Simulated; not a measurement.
```cif
data_structure
_symmetry_space_group_name_H-M 'P 1'
_symmetry_Int_Tables_number 1
_cell_length_a 4.4032
_cell_length_b 4.4032
_cell_length_c 4.4032
_cell_angle_alpha 90.000
_cell_angle_beta 90.000
_cell_angle_gamma 90.000
_cell_volume 85.37
loop_
_atom_site_label
_atom_site_type_symbol
_atom_site_fract_x
_atom_site_fract_y
_atom_site_fract_z
_atom_site_occupancy
Al1 Al 0.99663 0.99663 0.99663 1
Al2 Al 0.50337 0.99663 0.50337 1
Al3 Al 0.99663 0.50337 0.50337 1
Al4 Al 0.50337 0.50337 0.99663 1
N1 N 0.25000 0.75000 0.25000 1
N2 N 0.75000 0.25000 0.25000 1
N3 N 0.25000 0.25000 0.75000 1
```

Spin-polarised.

Theory: DFT PBE, scalar-relativistic, plane waves, PAW.

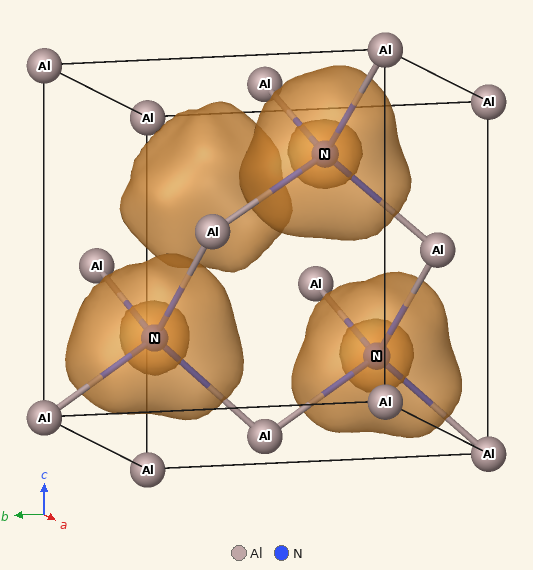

Al4N3 (distorted or defective cell). Isosurface of the electron localisation function at 0.7 (orange), seen at an oblique angle. Only the valence region is drawn (cores and ρ < 0.01 e/Å³ removed). Sticks mark near contacts.

Core electrons are frozen (PAW), and the valence fields are smoothed inside the atomic spheres.

Question: What do the ELF domains correspond to?

Answer: At this value the surface marks out three regions on N in which the atom's valence shell and bonds are merged and one pocket between the atoms, centred on no nucleus (multi-centre or interstitial), counted in one cell of 7 atoms. Any copies at cell faces, edges or corners count once.

Values along some short contacts:
Al–N (1.92 Å): the ELF peaks at about 0.90 between the atoms.

Question: Does the calculation give a band gap?

Answer: It is gapless in this calculation (a metal or semimetal).

The PBE relaxation behind this (7 atoms in its input) took 3.1 s of wall time on 4 threads of Arm Neoverse V1, with a peak memory of 0.32 GiB. Launch command: `dft run input.yaml --threads 4 --pin off --max-ram 8192MiB --backend cpu --events-out ev --progress --plain --runs-dir out`. The host was shared, and the program was a development build.
